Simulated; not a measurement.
The structure in question:

```
CELL_PARAMETERS angstrom
3.77052 0.00000 0.00000
0.00000 3.77052 0.00000
0.00000 0.00000 8.64558
ATOMIC_POSITIONS crystal
Ta 0.00000 0.00000 0.00000
Ga 0.00000 0.50000 0.25000
Ga 0.50000 0.00000 0.25000
Ga 0.50000 0.50000 0.00000
Ta 0.50000 0.50000 0.50000
Ga 0.50000 0.00000 0.75000
Ga 0.00000 0.50000 0.75000
Ga 0.00000 0.00000 0.50000
```

Question: Work out the structure from the coordinates.

Answer: The material is TaGa3. Space group: I4/mmm (No. 139). Lattice: body-centred tetragonal. One cell contains 2 Ta, 6 Ga, 8 atoms in all. Ta sits among twelve Ga in a distorted cuboctahedral arrangement at 2.67 to 2.87 Å. Ga bonds to eight Ga and four Ta in a distorted cuboctahedral arrangement (2.67 to 2.87 Å to Ga, 2.67 to 2.87 Å to Ta). The bonds build a three-dimensional framework.

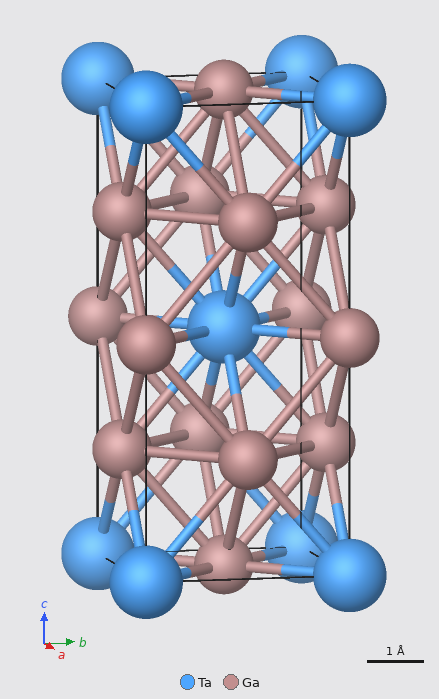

Drawn in the ball-and-stick manner and seen slightly off an axis. The wireframe shows the conventional unit cell.

It goes back to a structure as deposited in the Crystallography Open Database. The cell was then strained or its atoms displaced on purpose. It was run through an electronic-structure code as a DFT input.

Time and hardware: the run behind this (4 atoms in its input) took 7.1 min on one thread of Arm Neoverse V1, with a peak memory of 2.1 GiB. Launch command: `dft run input.yaml --threads 1 --pin off --max-ram 4096MiB --backend cpu --events-out ev --progress --plain --runs-dir out`. The host was shared with other jobs. The program was a development build.
